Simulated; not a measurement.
**Run report: Sb2Au, band-structure calculation (part 3 of 3)**

Continued. System: Sb2Au (slab, 12 atoms in the cell). Method: DFT PBE, spin-orbit coupling, plane waves, PAW; cutoff 420 eV, 7×7×1 k-mesh, Gaussian smearing of 0.1 eV. The structure derives from an entry of the Crystallography Open Database. It belongs to a series of runs on one base structure; here: bands of the relaxed slab with spin-orbit coupling.

Geometry of the input (Å; fractional positions):
```
4.8658  0.0000  0.0000
0.0000  4.8658  0.0000
0.0000  0.0000  27.0422
Sb 0.5000  0.0000  0.2830
Sb 0.0000  0.5000  0.2830
Au 0.5000  0.5000  0.3462
Sb 0.0000  0.5000  0.4053
Sb 0.5000  0.0000  0.4053
Au 0.0000  0.0000  0.4679
Sb 0.5000  0.0000  0.5319
Sb 0.0000  0.5000  0.5319
Au 0.5000  0.5000  0.5952
Sb 0.0000  0.5000  0.6601
Sb 0.5000  0.0000  0.6601
Au 0.0000  0.0000  0.7026
```

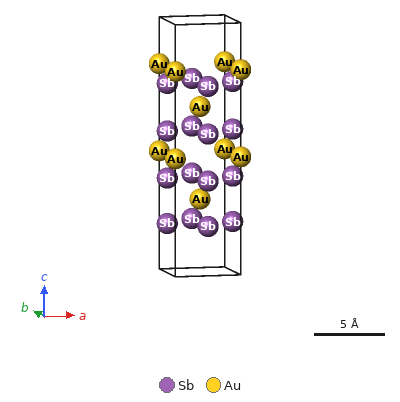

**Figure 1.** The input geometry (spheres-only view of the cell of the calculation, with the vacuum cut short, seen slightly off an axis).

## Results in brief

| quantity | value |
| --- | --- |
| outcome | converged |
| electrons treated | 196 |
| free energy | −104640.3739 eV |
| work function, top face | 4.50 eV |
| work function, bottom face | 4.27 eV |
| Fermi energy | 3.768 eV |
| gap on the k-point mesh | none (metallic) |
| net moment of the cell | 0.00 μB |
| integrated absolute moment | 0.00 μB |
| work function (upper face) | 4.50 eV |
| largest force (length of the vector) | 0.102 eV/Å |
| hardware | 4 threads of Arm Neoverse V2, 24 GiB of memory available, shared host |
| wall time | 24 min (CPU time 1.6 h) |
| peak memory | 9.1 GiB |
